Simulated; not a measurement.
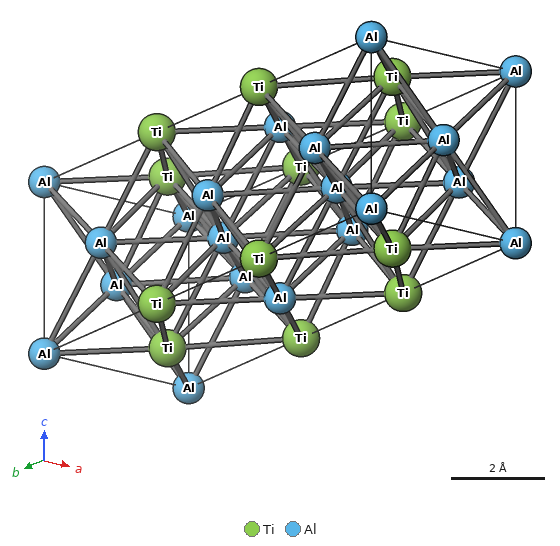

Phonons of crystalline TiAl2, space group Cmmm (No. 65), at the zone centre. Style: ball-and-stick. Shown: the conventional cell (2 times the calculation's cell), from a free direction. Lengths and directions refer to the drawn axes.

All numbers below come from DFT LDA, scalar-relativistic, plane waves, PAW.

Input file:
```yaml
crystal:
  lattice:
    - [1.9351437893, -5.9782516277, 0.0]
    - [1.9351437893, 5.9782516277, 0.0]
    - [0.0, 0.0, 3.9266063367]
  atoms:
    - { symbol: Ti, position: [0.6561106339, 0.3438893661, 0.0] }
    - { symbol: Ti, position: [0.3438893661, 0.6561106339, 0.0] }
    - { symbol: Al, position: [0.0, 0.0, 0.0] }
    - { symbol: Al, position: [0.8269956921, 0.1730043079, 0.5] }
    - { symbol: Al, position: [0.1730043079, 0.8269956921, 0.5] }
    - { symbol: Al, position: [0.5, 0.5, 0.5] }
basis:
  ecutwfc: 420
kpoints:
  mp_grid: { grid: [10, 10, 10] }
hamiltonian:
  xc: lda
scf:
  occupations: { method: fermi_dirac, width: 0.15 }
output:
  eigenvalues: true
phonons:
  method: dfpt
  eigenvectors: true
```

Run as
```bash
dft run input.yaml --threads 2 --pin off --max-ram 6144MiB --backend cpu --events-out ev --progress --plain --runs-dir out
```

The frequencies depend somewhat on the k-mesh and the smearing.

Q: List the optical modes.

A: The calculation's cell holds 6 atoms, so there are 15 optical modes, in 14 levels when close ones are counted together. No level is unstable.

| level | symmetry | frequency (cm⁻¹) | activity |
| --- | --- | --- | --- |
| 1 | B₁g | 223 | Raman-active |
| 2 | B₃g | 236 | Raman-active |
| 3 | B₁u | 240 | infrared-active |
| 4 | B₃u | 246 | infrared-active |
| 5 | A_g | 247 | Raman-active |
| 6 | B₂u | 262 | infrared-active |
| 7 | B₃u | 287 | infrared-active |
| 8 | B₂u | 294 | infrared-active |
| 9 | B₁u | 312 | infrared-active |
| 10 | A_g | 314 | Raman-active |
| 11 | B₃g | 320 | Raman-active |
| 12 | B₂u | 336 | infrared-active |
| 13 | B₁g | 345 | Raman-active |
| 14 | two close modes | 362 | not assigned |

In this calculation the crystal has no gap, so free carriers would screen its infrared response.

The modes drawn as arrows, 6 of the levels:

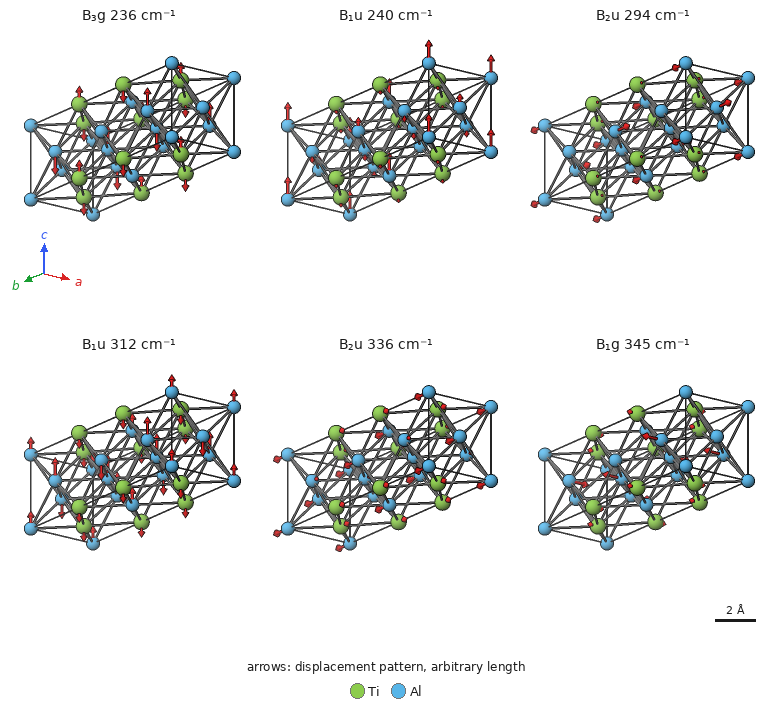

A run of the LDA phonon calculation behind this took 5.6 min of wall time on 2 threads of Intel Xeon Platinum 8259CL (Skylake/Cascade Lake), with a peak memory of 1.8 GiB. The host was shared, and the program was a development build.
